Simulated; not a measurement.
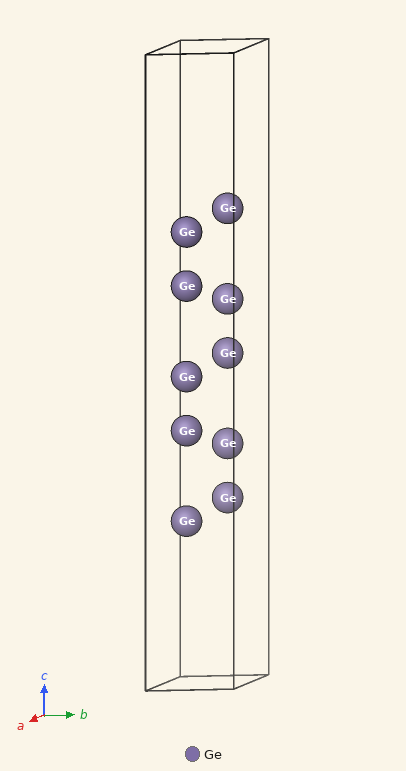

Drawn in the spheres-only manner and seen slightly off an axis. The parallelepiped is the simulation cell.

In words:

- The element is germanium.
- The cell holds ten atoms.

Provenance: a structure listed in the Materials Project, from which, or from its relaxed cell, a slab was cut. Earlier steps of the study may have refined or changed the cell and positions. A calculation with the program used it as input.

The PBEsol single point behind this (10 atoms in its input) took 79 s of wall time on one thread of Intel Xeon Platinum 8175M (Skylake/Cascade Lake), with a peak memory of 1.2 GiB. The host was shared, and the program was a development build.
